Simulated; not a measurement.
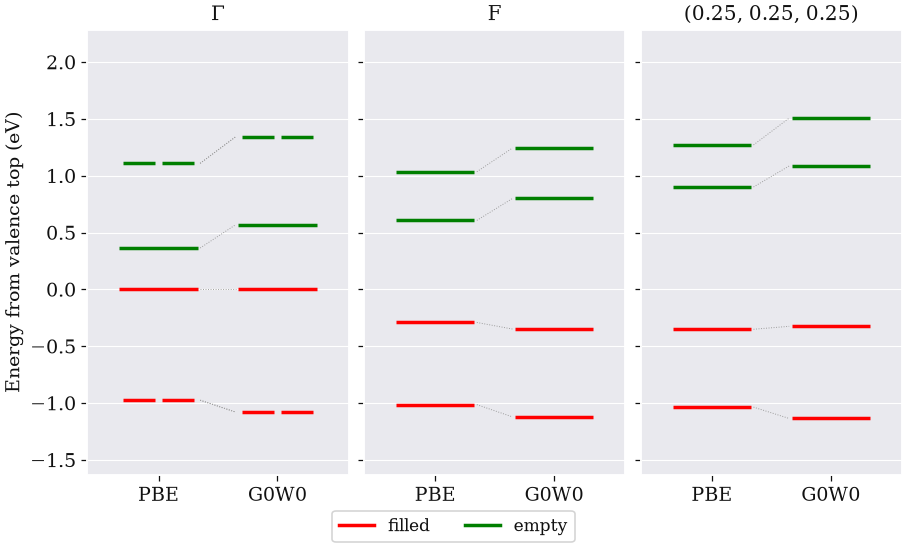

Levels at Γ, F and (0.25, 0.25, 0.25) in PBE and in G0W0, each set counted from its own valence top. Degenerate partners of corrected states are drawn at the same energy at named points, and can be missing at the others. In reduced coordinates of the cell that was run, F is (0.5, 0.5, 0).

System: TlBiTe₂, space group R-3m, 4 atoms in the primitive cell, relaxed with r2SCAN+rVV10; a = 4.525 Å, c = 23.452 Å (hexagonal axes). Starting point: PBE, built-in PAW set, no spin polarisation, no spin-orbit coupling, 4×4×4 k mesh, 420 eV cutoff, fixed occupations. Many-body step: G0W0 with empty bands 413, screening cutoff 120 eV and frequency treatment contour deformation.

> What does G0W0 do to the gap?

Over the k points that were corrected, the smallest gap goes from 0.36 eV in PBE (direct at Γ) to 0.57 eV in G0W0 (direct at Γ), a change of +0.21 eV.

> What are the quasiparticle weights at the band edges?

The quasiparticle weight (renormalisation factor) lies between 0.75 and 0.77 for the top filled and first empty levels.

> Is the correction a rigid shift of the empty levels?

Counted from the valence top, the lowest empty level moves by +0.21 eV at Γ, +0.19 eV at F and +0.19 eV at (0.25, 0.25, 0.25); over the 5 points that were corrected the shifts run from +0.19 to +0.25 eV: a spread of 0.06 eV on a mean of 0.21 eV, so one scissor shift describes this level well. Only two empty levels a point were corrected, so a higher one could drop under them.

```csv
k point,PBE direct gap (eV),G0W0 direct gap (eV)
Γ,0.36,0.57
F,0.90,1.15
"(0.25, 0.25, 0.25)",1.25,1.41
```

The GW screening of so narrow a gap isn't settled on this k mesh. Spin-orbit coupling is left out, which matters for Bi, Tl and Te. The k mesh is thin for GW. With spin-orbit coupling the bands at Γ invert, which makes this a topological insulator. The cell comes from a database of computed structures, and whether it is the stable form of this composition wasn't checked. Bands, cutoffs and mesh are finite, so these values aren't at the basis limit.

Cost: the run behind this (4 atoms in its input) took 90 s on one NVIDIA H100 GPU, with 2 threads of AMD EPYC 7R13 (Zen 3). The host was shared, and the program was a development build.
